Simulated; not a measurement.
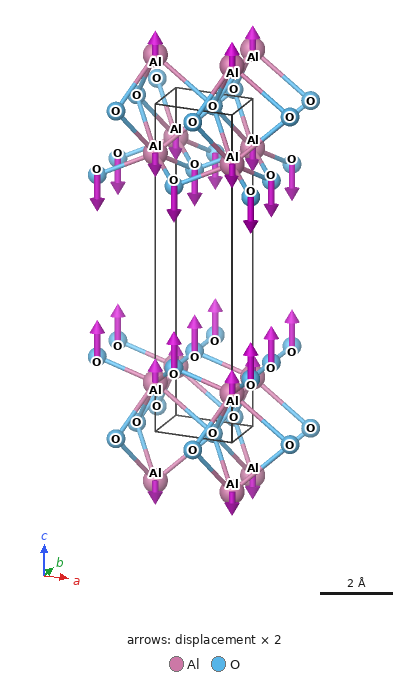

This is a relaxation of crystalline Al2O3 (set up in P-6m2). The starting structure is drawn; purple arrows show the displacements (the part carried along by the change of the cell is left out), 2 times their true length.

Style: ball-and-stick. Shown: the cell of the calculation, slightly off an axis.

The run lets cell and atoms move.

Level of theory: Kohn-Sham DFT of a periodic cell, r2SCAN, built-in PAW.

Input
```yaml
crystal:
  lattice:
    - [2.8843249483, 0.0, 0.0]
    - [-1.4421624742, 2.497898678, 0.0]
    - [0.0, 0.0, 9.33675446]
  atoms:
    - { symbol: Al, position: [0.0, 0.0, 0.85000767] }
    - { symbol: Al, position: [0.0, 0.0, 0.14999233] }
    - { symbol: O, position: [0.3333333333, 0.6666666667, 0.77768308] }
    - { symbol: O, position: [0.6666666667, 0.3333333333, 0.0] }
    - { symbol: O, position: [0.3333333333, 0.6666666667, 0.22231692] }
hamiltonian:
  xc: r2scan
  pseudopotentials: { kind: paw }
kpoints:
  mp_grid: { grid: [11, 11, 3] }
scf:
  occupations: { method: fermi_dirac, width: 0.05 }
output:
  forces: true
  stress: true
  eigenvalues: true
relax:
  f_tol: 0.01
  max_steps: 40
  cell: { stress_tol: 0.05, p_target: 10.0 }
```

Launched with:
```bash
dft run input.yaml --threads 2 --pin off --max-ram 5632MiB --backend cpu --events-out ev --progress --plain --runs-dir out
```

**What did the optimiser do to the structure, and how much energy did it gain?**

Over 11 accepted moves (14 points after the start) the energy rises by 22.0 meV per atom. With the target pressure of 10 GPa, the enthalpy E + pV changes by −236 meV per atom. The largest force component goes from 0.39 to 0.00044 eV/Å. Pressure: −4.52 GPa at the start and 10.00 GPa at the end. The line search rejected the trial step at point 10 of the run, counted from 0. The SCF was repeated twice at an unchanged geometry on a basis and grid sized afresh for the cell, which shifted the energy by 1.7 meV per atom at most. The largest moves relative to the cell, 0.53 Å, are those of O atoms. Largest moves by element: O 0.53 Å, Al 0.35 Å. Cell: a = b 2.884 → 2.814 Å (−2.4 %), c 9.337 → 6.792 Å (−27.3 %). Volume −30.8 %. Among the contacts that change: Al–O 2.176 → 2.122 Å, Al–O 1.797 → 1.758 Å. The space group stays P-6m2 (No. 187).

Limits of the set-up: without a dispersion correction the spacing of layers or molecules that only dispersion holds together is unreliable.

Run time: the r2SCAN cell relaxation behind this (5 atoms in its input) needed 69 s of wall time on 2 threads of Arm Neoverse V2, with a peak memory of 0.56 GiB. The host was shared, so the time is rough. The program was a development build.
